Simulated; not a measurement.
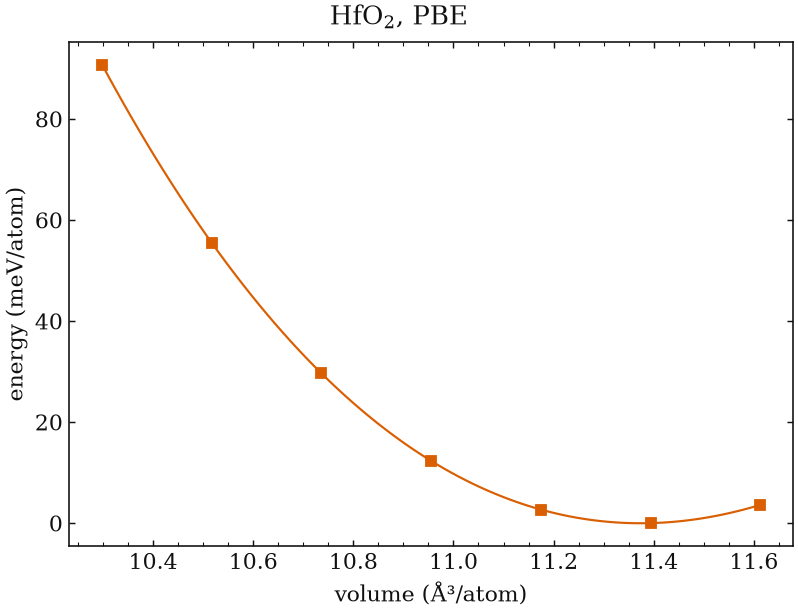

Method: plane-wave DFT, no spin polarisation; energies at scaled volumes of the given cell, shape and fractions fixed, counted from the fit's minimum, third-order Birch-Murnaghan fit. Level: PBE.

```
       setting        value
        k mesh        5×6×5
   occupations  Fermi–Dirac
smearing width      0.05 eV
    potentials   built-in PAW
   wave cutoff       420 eV
density cutoff      1680 eV
```

Cell as given: a = 5.219 Å, b = 5.005 Å, c = 5.033 Å, α = 90.00°, β = 90.00°, γ = 90.00°; 12 atoms.

Energy against volume for HfO₂, space group Pca2_1 (No. 29).

A third-order Birch–Murnaghan fit gives V0 = 11.37 Å³/atom, B0 = 241 GPa and B′ = 4.2. The energy is 90.77 meV/atom at volume 10.30 Å³/atom and 3.64 meV/atom at 11.61 Å³/atom; the lowest computed point is at volume 11.39 Å³/atom (0.01 meV/atom), in a single well.

Limits of the calculation: the atomic fractions, and in a volume scan the shape, are frozen while scaling, which makes layered, chain and framework solids too stiff.

The PBE equation of state behind this (12 atoms in its input) needed 2.5 min of wall time on 2 threads of Arm Neoverse V2. The host was shared with other jobs. The program was a development build.
